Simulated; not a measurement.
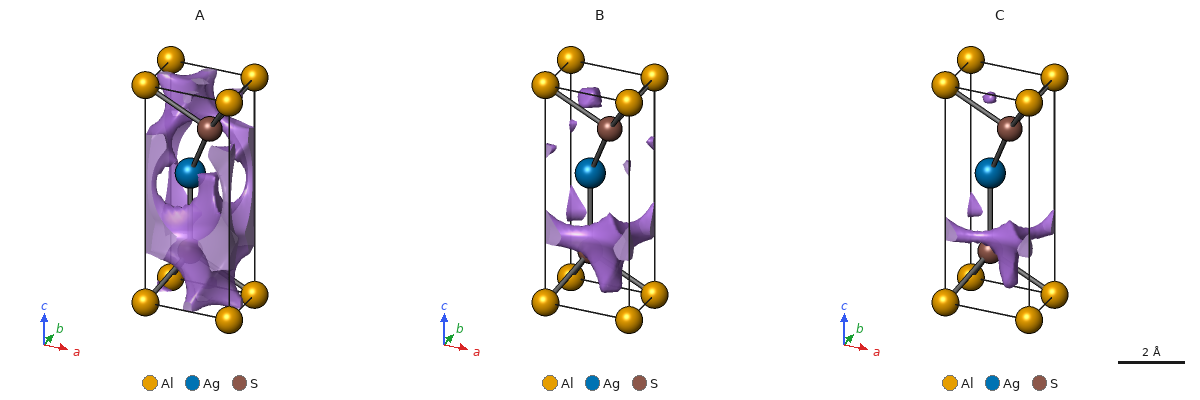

Three surfaces of the space that a probe's centre can reach in AlAgS2 in space group P3m1, computed for probe radii of 0.35, 0.65, 0.75 Å, in shuffled order. Pale faces close the region where the drawn box cuts it.

The atoms' radii are covalent radii (Cordero): Al 1.21 Å, Ag 1.45 Å, S 1.05 Å.

The cell is taken from a calculation's input that goes back to an entry of the Crystallography Open Database (an earlier step may have relaxed or displaced it).

```
Al Ag S
1.0
     3.50000    0.00000    0.00000
    -1.75000    3.03109    0.00000
     0.00000    0.00000    6.84000
Al Ag S
1 1 2
Cartesian
  0.0000 0.0000 0.0000
  0.0000 2.0207 3.7278
  0.0000 2.0207 1.2722
  1.7500 1.0104 5.5678
```

Which panel belongs to which radius, and what does each show?

A: 0.35 Å, a three-dimensional network, 23 % of the volume. B: 0.65 Å, a two-dimensional network in layers parallel to (001), 5 % of the volume. C: 0.75 Å, a two-dimensional network in layers parallel to (001), 2.3 % of the volume. The larger the probe, the smaller the space left to it.

Cost: the LDA single point behind this (4 atoms in its input) took 9.6 s on one thread (processor not recorded). The program was a development build.
